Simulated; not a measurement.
```cif
data_structure
_symmetry_space_group_name_H-M 'P 1'
_symmetry_Int_Tables_number 1
_cell_length_a 3.1137
_cell_length_b 3.1137
_cell_length_c 4.9834
_cell_angle_alpha 90.000
_cell_angle_beta 90.000
_cell_angle_gamma 120.000
_cell_volume 41.84
loop_
_atom_site_label
_atom_site_type_symbol
_atom_site_fract_x
_atom_site_fract_y
_atom_site_fract_z
_atom_site_occupancy
Al1 Al 0.33333 0.66667 0.00151 1
Al2 Al 0.66667 0.33333 0.50151 1
N1 N 0.33333 0.66667 0.38349 1
N2 N 0.66667 0.33333 0.88349 1
```

Space group P6₃mc.

Method: DFT PBEsol, scalar-relativistic, plane waves, PAW.

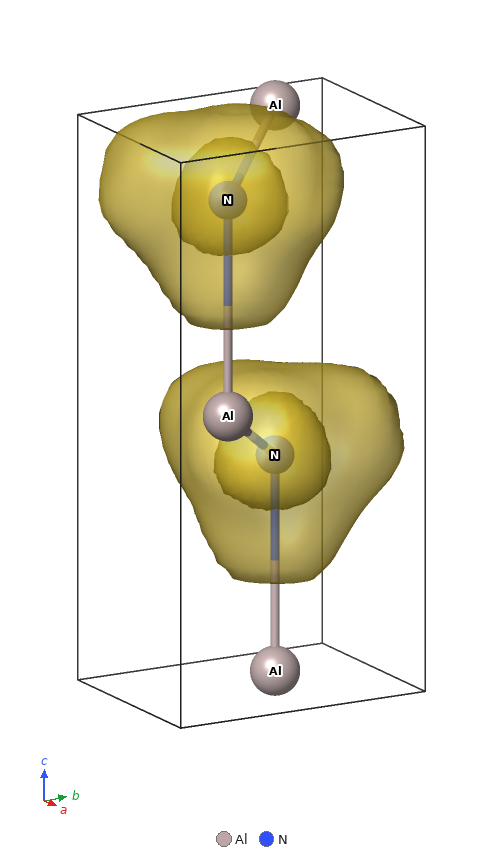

AlN. Isosurface of the ELF at 0.75 (yellow), seen slightly off an axis. Only the valence region is drawn (cores and ρ < 0.01 e/Å³ removed). Sticks mark near contacts.

In a PAW calculation such maps are meaningful between the atoms, not at the nuclei.

Where are the electrons localised?

The surface consists of two regions on N in which the atom's valence shell and bonds are merged, counted in one cell of 4 atoms. Regions shared between cells count once. Profiles from the grid: Al–N (1.89 Å): the ELF peaks at about 0.90 in the valence shell of N, 0.8 Å from its nucleus, and is about 0.85 at the midpoint.

Does the calculation give a band gap?

It is gapped, with a Kohn–Sham gap of 4.1 eV on the k-point mesh (the band edges may lie off the mesh, which would make the gap smaller).

Time and hardware: a run of the PBEsol single point behind this (4 atoms in its input) took 5 s of wall time on one thread of Intel Xeon 6975P-C (Granite Rapids), with a peak memory of 0.4 GiB. Launch command: `dft run input.yaml --threads 1 --pin off --max-ram 2560MiB --backend cpu --events-out ev --progress --plain --runs-dir out`. The host was shared with other jobs. The program was a development build.
